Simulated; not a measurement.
# Run report: NbW₁₅S₃₂ (charge −1), geometry relaxation (part 3 of 3)

Continued. System: NbW₁₅S₃₂ (defect cell, 48 atoms in the cell, total charge −1). Method: DFT PBE, scalar-relativistic, plane waves, PAW, no spin polarisation; cutoff 420 eV, 2×2×2 k-mesh, Gaussian smearing of 0.01 eV. The structure derives from a Materials Project entry. It belongs to a series of runs on one base structure; here: Nb on a W site (a), charge -1, atoms relaxed at the host's cell.

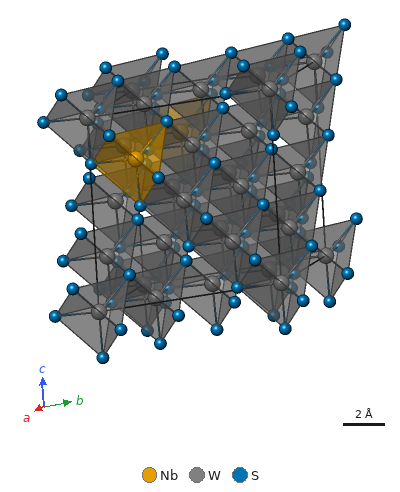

Figure 1. The geometry at step 2 of the log (polyhedral view of the cell of the calculation, seen slightly off an axis; polyhedra are completed across the faces of the cell).

### Output, continued
```
--- Relaxed structure (3 steps of the walk, 2 accepted, 0 SCFs on fresh bases) ---
  F+E_penalty+E_count = -189223.09811628 eV   max|allowed force component| = 2.307e-2 eV/Å
  atoms:
    - { symbol: Nb, position: [0.00068036763663476, 0.2506803676366347, 0.7506803676366347] }
    - { symbol: W, position: [0.0012961897580840431, 0.5011834565960921, 0.49955816474161296] }
    - { symbol: W, position: [0.001031659129915874, 0.7504965403310871, 0.2504965403310872] }
    - { symbol: W, position: [0.2511834565960921, -0.00044183525838698, 0.7512961897580841] }
    - { symbol: W, position: [0.0012961897580841238, -0.00044183525838694564, 0.0011834565960921514] }
    - { symbol: W, position: [0.2511834565960921, 0.2512961897580841, 0.49955816474161296] }
    - { symbol: W, position: [0.2508696601775935, 0.5008696601775935, 0.25026743865862355] }
    - { symbol: W, position: [0.500496540331087, 0.7504965403310871, 0.7510316591299159] }
    - { symbol: W, position: [0.2508696601775934, 0.7502674386586234, 0.0008696601775935453] }
    - { symbol: W, position: [0.5006104588181665, 0.0007210428412948722, 0.5007210428412948] }
    - { symbol: W, position: [0.5004965403310871, 0.2510316591299159, 0.2504965403310872] }
    - { symbol: W, position: [0.7495581647416127, 0.501183456596092, 0.751296189758084] }
    - { symbol: W, position: [0.5002674386586234, 0.5008696601775934, 0.0008696601775935453] }
    - { symbol: W, position: [0.7507210428412947, 0.7506104588181663, 0.5007210428412948] }
    - { symbol: W, position: [0.7507210428412949, 0.0007210428412949277, 0.25061045881816657] }
    - { symbol: W, position: [0.749558164741613, 0.251296189758084, 0.0011834565960922028] }
    - { symbol: S, position: [0.40416368215741066, 0.6541636821574106, 0.15416368215741072] }
    - { symbol: S, position: [0.4045255692148581, 0.903470025761066, 0.9043825906795799] }
    - { symbol: S, position: [0.4037411812034272, 0.15394272287908922, 0.6539427228790893] }
    - { symbol: S, position: [0.6534700257610659, 0.40438259067958005, 0.15452556921485813] }
    - { symbol: S, position: [0.4045255692148581, 0.40438259067958005, 0.403470025761066] }
    - { symbol: S, position: [0.653470025761066, 0.654525569214858, 0.9043825906795799] }
    - { symbol: S, position: [0.6539923109770688, 0.9039923109770689, 0.6540534843291538] }
    - { symbol: S, position: [0.9039427228790891, 0.15394272287908917, 0.15374118120342734] }
    - { symbol: S, position: [0.6539923109770689, 0.1540534843291539, 0.40399231097706895] }
    - { symbol: S, position: [0.9012514271789082, 0.4066815832249544, 0.9066815832249545] }
    - { symbol: S, position: [0.9039427228790893, 0.6537411812034273, 0.6539427228790894] }
    - { symbol: S, position: [0.15438259067958, 0.9034700257610659, 0.15452556921485813] }
    - { symbol: S, position: [0.9040534843291538, 0.9039923109770688, 0.4039923109770689] }
    - { symbol: S, position: [0.15668158322495468, 0.15125142717890844, 0.9066815832249546] }
    - { symbol: S, position: [0.15668158322495468, 0.4066815832249547, 0.6512514271789084] }
    - { symbol: S, position: [0.15438259067958007, 0.654525569214858, 0.403470025761066] }
    - { symbol: S, position: [0.26384005675563055, 0.5138400567556306, 0.013840056755630686] }
    - { symbol: S, position: [0.26428935475824844, 0.7632427866844498, 0.7641427017444292] }
    - { symbol: S, position: [0.2640180099722676, 0.014217740677138158, 0.5142177406771381] }
    - { symbol: S, position: [0.5132427866844499, 0.2641427017444292, 0.01428935475824844] }
    - { symbol: S, position: [0.2642893547582484, 0.2641427017444292, 0.26324278668445] }
    - { symbol: S, position: [0.5132427866844498, 0.5142893547582482, 0.7641427017444291] }
    - { symbol: S, position: [0.5140001534008535, 0.7640001534008534, 0.514055242801889] }
    - { symbol: S, position: [0.7642177406771382, 0.014217740677138019, 0.014018009972267598] }
    - { symbol: S, position: [0.5140001534008536, 0.014055242801888995, 0.26400015340085364] }
    - { symbol: S, position: [0.7595375270716739, 0.2649621377956467, 0.7649621377956468] }
    - { symbol: S, position: [0.7642177406771381, 0.5140180099722674, 0.5142177406771382] }
    - { symbol: S, position: [0.01414270174442922, 0.7632427866844499, 0.014289354758248357] }
    - { symbol: S, position: [0.764055242801889, 0.7640001534008536, 0.2640001534008537] }
    - { symbol: S, position: [0.014962137795646785, 0.009537527071673768, 0.7649621377956467] }
    - { symbol: S, position: [0.014962137795646785, 0.2649621377956468, 0.5095375270716738] }
    - { symbol: S, position: [0.014142701744429192, 0.5142893547582483, 0.26324278668444995] }
```

### Trajectory as extended XYZ (Å, eV, eV/Å), 3 frames, from step=1 to step=3
```
48
Lattice="6.3755 3.6809 7.4744 -6.3755 3.6809 7.4744 0.0000 -7.3618 7.4744" Properties=species:S:1:pos:R:3:forces:R:3 step=1 energy=-189223.08668
Nb   -1.5939   -4.6011    7.4896    0.0000   0.0000  -0.0008
W    -3.1886   -1.8198    7.4897   -0.0567  -0.0772  -0.0005
W    -4.7802    0.9210    7.4896    0.0524   0.0302   0.0004
W     1.6121   -4.6107    7.4897   -0.0385   0.0877  -0.0005
W     0.0174   -0.0110    0.0152   -0.0952  -0.0105  -0.0005
W     0.0008   -1.8198    7.4897    0.0567  -0.0772  -0.0005
W    -1.5939    0.9259    7.4892    0.0000   0.0367   0.0036
W    -1.5939   -0.9218   14.9641    0.0000  -0.0605   0.0004
W    -3.1828    3.6781    7.4892    0.0318  -0.0183   0.0036
W     3.1845   -1.8423    7.4900    0.0863   0.0498  -0.0036
W     1.5925    0.9210    7.4896   -0.0524   0.0302   0.0004
W     1.5756   -0.9298   14.9641    0.0385   0.0877  -0.0005
W    -0.0049    3.6781    7.4892   -0.0318  -0.0183   0.0036
W     0.0032    1.8386   14.9645   -0.0863   0.0498  -0.0036
W     4.7816    0.9239    7.4900    0.0000  -0.0996  -0.0036
W     3.1703    3.6699    7.4897    0.0952  -0.0105  -0.0005
S    -1.5939    2.7607    9.0620    0.0000   0.0000   0.0229
S    -3.1758   -1.8458   16.5349   -0.0212   0.0145   0.0604
S     1.5924   -2.7615    9.0536   -0.0261  -0.0151   0.0471
S     1.5832    2.7530    9.0605    0.0231   0.0111   0.0604
S     0.0013    0.0131    9.0605    0.0019  -0.0255   0.0604
S    -0.0120   -1.8458   16.5349    0.0212   0.0145   0.0604
S    -1.5939    0.9204   16.5322    0.0000   0.0146   0.0382
S     4.7816    2.7623    9.0536    0.0000   0.0302   0.0471
S     3.1879   -0.0001    9.0577    0.0126  -0.0073   0.0382
S     3.1477   -1.8635   16.5410    0.0411   0.0237   0.1723
S     1.5953    0.9194   16.5280    0.0261  -0.0151   0.0471
S    -4.7710    2.7530    9.0605   -0.0231   0.0111   0.0604
S    -0.0002    3.6808   16.5322   -0.0126  -0.0073   0.0382
S     0.0400   -5.5444    9.0666   -0.0411   0.0237   0.1723
S    -1.5939   -2.7145    9.0666    0.0000  -0.0475   0.1723
S    -3.1890    0.0131    9.0605   -0.0019  -0.0255   0.0604
S    -1.5939    2.7607    5.9166    0.0000   0.0000  -0.0265
S    -3.1758   -1.8456   13.3931   -0.0221   0.0139  -0.0612
S     1.5926   -2.7614    5.9259   -0.0262  -0.0151  -0.0459
S     1.5835    2.7529    5.9186    0.0231   0.0122  -0.0612
S     0.0016    0.0129    5.9186    0.0010  -0.0261  -0.0612
S    -0.0120   -1.8456   13.3931    0.0221   0.0139  -0.0612
S    -1.5939    0.9206   13.3965    0.0000   0.0149  -0.0363
S     4.7816    2.7622    5.9259    0.0000   0.0302  -0.0459
S     3.1881   -0.0002    5.9220    0.0129  -0.0075  -0.0363
S     3.1476   -1.8636   13.3871    0.0428   0.0247  -0.1717
S     1.5952    0.9195   13.4004    0.0262  -0.0151  -0.0459
S    -4.7712    2.7529    5.9186   -0.0231   0.0122  -0.0612
S    -0.0003    3.6807   13.3965   -0.0129  -0.0075  -0.0363
S     0.0402   -5.5445    5.9127   -0.0428   0.0247  -0.1717
S    -1.5939   -2.7143    5.9127    0.0000  -0.0494  -0.1717
S    -3.1893    0.0129    5.9186   -0.0010  -0.0261  -0.0612
48
Lattice="6.3755 3.6809 7.4744 -6.3755 3.6809 7.4744 0.0000 -7.3618 7.4744" Properties=species:S:1:pos:R:3:forces:R:3 step=2 energy=-189223.07332 accepted=F
Nb   -1.5939   -4.6011    7.4898    0.0000   0.0000  -0.0003
W    -3.1789   -1.8448    7.4897   -0.1066   0.1704   0.0003
W    -4.7733    0.9250    7.4895   -0.1367  -0.0789   0.0000
W     1.5857   -4.6066    7.4897    0.2009   0.0071   0.0003
W     0.0007    0.0098    0.0152    0.0943  -0.1775   0.0003
W    -0.0088   -1.8448    7.4897    0.1066   0.1704   0.0003
W    -1.5939    0.9195    7.4896    0.0000  -0.0174  -0.0015
W    -1.5939   -0.9298   14.9640    0.0000   0.1578   0.0000
W    -3.1884    3.6812    7.4896   -0.0151   0.0087  -0.0015
W     3.1859   -1.8415    7.4896   -0.0290  -0.0167   0.0009
W     1.5856    0.9250    7.4895    0.1367  -0.0789   0.0000
W     1.6020   -0.9257   14.9641   -0.2009   0.0071   0.0003
W     0.0006    3.6812    7.4896    0.0151   0.0087  -0.0015
W     0.0018    1.8394   14.9641    0.0290  -0.0167   0.0009
W     4.7816    0.9223    7.4896    0.0000   0.0335   0.0009
W     3.1871    3.6907    7.4897   -0.0943  -0.1775   0.0003
S    -1.5939    2.7607    9.0584    0.0000   0.0000   0.0384
S    -3.1924   -1.8378   16.5345    0.0443  -0.0485  -0.0096
S     1.5894   -2.7632    9.0593    0.0013   0.0008  -0.0519
S     1.5985    2.7634    9.0601   -0.0642  -0.0142  -0.0096
S     0.0000   -0.0054    9.0601   -0.0198   0.0626  -0.0096
S     0.0046   -1.8378   16.5345   -0.0443  -0.0485  -0.0096
S    -1.5939    0.9175   16.5330    0.0000  -0.0166  -0.0230
S     4.7816    2.7658    9.0593    0.0000  -0.0015  -0.0519
S     3.1854    0.0014    9.0586   -0.0144   0.0083  -0.0230
S     3.1642   -1.8541   16.5677   -0.0338  -0.0195  -0.1321
S     1.5983    0.9176   16.5338   -0.0013   0.0008  -0.0519
S    -4.7863    2.7634    9.0601    0.0642  -0.0142  -0.0096
S     0.0024    3.6823   16.5330    0.0144   0.0083  -0.0230
S     0.0236   -5.5350    9.0933    0.0338  -0.0195  -0.1321
S    -1.5939   -2.7334    9.0933    0.0000   0.0390  -0.1321
S    -3.1877   -0.0054    9.0601    0.0198   0.0626  -0.0096
S    -1.5939    2.7607    5.9207    0.0000   0.0000  -0.0357
S    -3.1925   -1.8379   13.3936    0.0447  -0.0480   0.0100
S     1.5893   -2.7633    5.9200    0.0020   0.0012   0.0512
S     1.5984    2.7635    5.9192   -0.0639  -0.0147   0.0100
S    -0.0002   -0.0054    5.9192   -0.0192   0.0627   0.0100
S     0.0048   -1.8379   13.3936   -0.0447  -0.0480   0.0100
S    -1.5939    0.9174   13.3952    0.0000  -0.0165   0.0212
S     4.7816    2.7660    5.9200    0.0000  -0.0023   0.0512
S     3.1853    0.0014    5.9207   -0.0143   0.0083   0.0212
S     3.1644   -1.8539   13.3606   -0.0348  -0.0201   0.1327
S     1.5985    0.9176   13.3944   -0.0020   0.0012   0.0512
S    -4.7862    2.7635    5.9192    0.0639  -0.0147   0.0100
S     0.0024    3.6823   13.3952    0.0143   0.0083   0.0212
S     0.0234   -5.5348    5.8862    0.0348  -0.0201   0.1327
S    -1.5939   -2.7337    5.8862    0.0000   0.0402   0.1327
S    -3.1875   -0.0054    5.9192    0.0192   0.0627   0.0100
48
Lattice="6.3755 3.6809 7.4744 -6.3755 3.6809 7.4744 0.0000 -7.3618 7.4744" Properties=species:S:1:pos:R:3:forces:R:3 step=3 energy=-189223.09812
Nb   -1.5939   -4.6011    7.4897    0.0000   0.0000   0.0002
W    -3.1870   -1.8281    7.4897   -0.0231   0.0060   0.0000
W    -4.7782    0.9222    7.4896   -0.0085  -0.0049   0.0000
W     1.6042   -4.6079    7.4897    0.0168   0.0170   0.0000
W     0.0111   -0.0056    0.0152   -0.0063  -0.0230   0.0000
W    -0.0007   -1.8281    7.4897    0.0231   0.0060   0.0000
W    -1.5939    0.9247    7.4894    0.0000  -0.0007   0.0005
W    -1.5939   -0.9242   14.9640    0.0000   0.0098   0.0000
W    -3.1839    3.6787    7.4894   -0.0006   0.0004   0.0005
W     3.1870   -1.8409    7.4898    0.0059   0.0034  -0.0006
W     1.5905    0.9222    7.4896    0.0085  -0.0049   0.0000
W     1.5835   -0.9270   14.9641   -0.0168   0.0170   0.0000
W    -0.0038    3.6787    7.4894    0.0006   0.0004   0.0005
W     0.0007    1.8400   14.9642   -0.0059   0.0034  -0.0006
W     4.7816    0.9210    7.4898    0.0000  -0.0068  -0.0006
W     3.1767    3.6753    7.4897    0.0063  -0.0230   0.0000
S    -1.5939    2.7607    9.0627    0.0000   0.0000   0.0036
S    -3.1810   -1.8433   16.5363   -0.0016  -0.0028   0.0050
S     1.5926   -2.7614    9.0562   -0.0110  -0.0063  -0.0025
S     1.5881    2.7563    9.0619   -0.0017   0.0028   0.0050
S     0.0009    0.0072    9.0619   -0.0032   0.0000   0.0050
S    -0.0067   -1.8433   16.5363    0.0016  -0.0028   0.0050
S    -1.5939    0.9198   16.5338    0.0000  -0.0006   0.0022
S     4.7816    2.7622    9.0562    0.0000   0.0127  -0.0025
S     3.1874    0.0002    9.0593   -0.0005   0.0003   0.0022
S     3.1531   -1.8604   16.5530    0.0124   0.0072   0.0043
S     1.5952    0.9195   16.5307    0.0110  -0.0063  -0.0025
S    -4.7758    2.7563    9.0619    0.0017   0.0028   0.0050
S     0.0004    3.6811   16.5338    0.0005   0.0003   0.0022
S     0.0346   -5.5413    9.0786   -0.0124   0.0072   0.0043
S    -1.5939   -2.7207    9.0786    0.0000  -0.0144   0.0043
S    -3.1887    0.0072    9.0619    0.0032   0.0000   0.0050
S    -1.5939    2.7607    5.9162    0.0000   0.0000  -0.0038
S    -3.1811   -1.8432   13.3918   -0.0018  -0.0031  -0.0051
S     1.5926   -2.7614    5.9232   -0.0111  -0.0064   0.0026
S     1.5881    2.7563    5.9173   -0.0018   0.0031  -0.0051
S     0.0009    0.0072    5.9173   -0.0036   0.0000  -0.0051
S    -0.0067   -1.8432   13.3918    0.0018  -0.0031  -0.0051
S    -1.5939    0.9198   13.3946    0.0000  -0.0008  -0.0022
S     4.7816    2.7621    5.9232    0.0000   0.0128   0.0026
S     3.1874    0.0002    5.9202   -0.0007   0.0004  -0.0022
S     3.1532   -1.8604   13.3752    0.0126   0.0073  -0.0041
S     1.5951    0.9195   13.3976    0.0111  -0.0064   0.0026
S    -4.7759    2.7563    5.9173    0.0018   0.0031  -0.0051
S     0.0004    3.6811   13.3946    0.0007   0.0004  -0.0022
S     0.0346   -5.5413    5.9008   -0.0126   0.0073  -0.0041
S    -1.5939   -2.7207    5.9008    0.0000  -0.0145  -0.0041
S    -3.1887    0.0072    5.9173    0.0036   0.0000  -0.0051
```

### Summary

| quantity | value |
| --- | --- |
| outcome | converged |
| electrons treated | 416 |
| free energy | −189223.0981 eV |
| Fermi energy | 8.934 eV |
| gap on the k-point mesh | 1.97 eV |
| final volume | 1052.44 Å³ |
| largest force (length of the vector) at the end | 0.024 eV/Å |
| hardware | 4 threads of Arm Neoverse V2, 24 GiB of memory available, shared host |
| wall time | 1.8 min (CPU time 7.1 min) |
| peak memory | 2.7 GiB |

### Notes

Spin–orbit coupling is left out, which matters for W.
